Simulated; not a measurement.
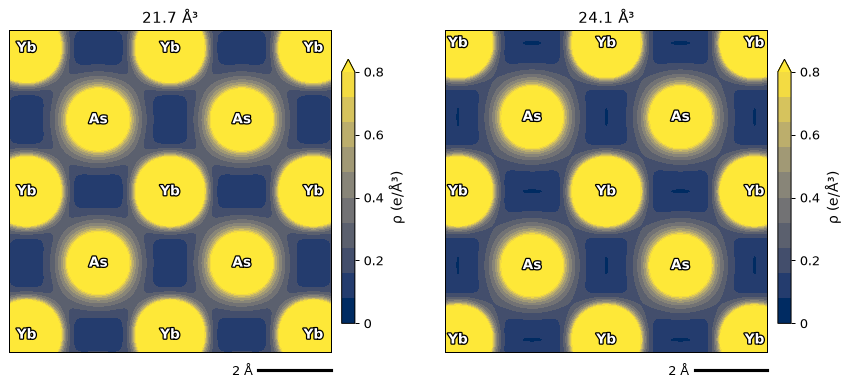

YbAs. The valence charge density (pseudo) of cells scaled evenly to different volumes (given per atom above each panel), on the (011) plane of each (indices in the axes of the cell below), at one length scale and on one colour scale.

Spin-polarised.

Level of theory: Kohn-Sham DFT of a periodic cell, HSE03, built-in PAW.

In a PAW calculation such maps are meaningful between the atoms, not at the nuclei.

The largest cell:

```
Yb As
1.0
     0.00000    2.88649    2.88649
     2.88649    0.00000    2.88649
     2.88649    2.88649    0.00000
Yb As
1 1
Direct
  0.00000 0.00000 0.00000
  0.50000 0.50000 0.50000
```

| volume (Å³/atom) | Yb–As contact in the plane (Å) | ρ at its midpoint (e/Å³) | pressure (GPa) | 
| --- | --- | --- | --- |
| 21.74 | 2.791 | 0.280 | 11.5 | 
| 23.12 | 2.849 | ? | ? | 
| 24.05 | 2.886 | 0.240 | 3.3 | 

What values belong in the row with question marks?

Over the known rows ln ρ falls by 1.62 per Å of Yb–As distance (the line through the two), which gives 0.255 e/Å³ at 2.849 Å; the calculation gives 0.254 e/Å³. For the pressure, a straight line in volume between the neighbouring rows gives 6.6 GPa; the calculation gives 6.0, lower because pressure rises ever faster on compression.

Wall times with 2 atoms in the input: HSE03 single point (2 runs), 26 to 29 s each; HSE03 band structure, 5.1 min. They ran on 2 threads of Intel Xeon Platinum 8581C (Emerald Rapids). The times give a sense of scale, and aren't a controlled comparison. The hosts were shared, so the times are rough. The program was a development build.
